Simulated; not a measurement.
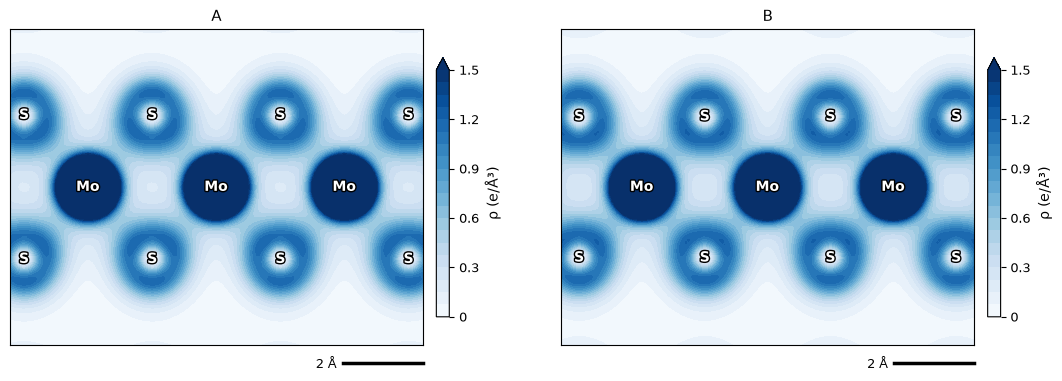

MoS2. The valence electron density of two cells that differ in size, on the (011) plane of each (indices in the axes of the calculation cell), at one length scale and on one colour scale: A has 18.5 Å³ an atom and B 17.4.

Method: Kohn-Sham DFT of a periodic cell, r2SCAN, built-in PAW.

Core electrons are frozen (PAW), and the valence fields are smoothed inside the atomic spheres.

The larger cell:

```
Mo S
1.0
     3.21273    0.00000    0.00000
    -1.60636    0.92743    6.19547
     1.60636   -2.78230    0.00000
Mo S
1 2
Direct
  0.00000 0.00000 0.00000
  0.25000 0.75000 0.25000
  0.75000 0.25000 0.75000
```

The smaller cell: a = 3.150 Å, b = 6.340 Å, c = 3.150 Å, α = 104.38°, β = 60.00°, γ = 104.38°.

### What changes from the larger cell to the smaller?

From the larger cell to the smaller, the shortest Mo–S contact goes from 2.42 to 2.37 Å, and the density at its midpoint from 0.57 to 0.62 e/Å³; the pressure goes from 0.8 to 11 GPa.

Of two timed runs behind this (r2SCAN single point; inputs of 3 atoms), the shorter took 14 s of wall time and the longer 16 s, on one thread of Intel Xeon at 2.3 GHz. The hosts were shared with other jobs. The program was a development build.
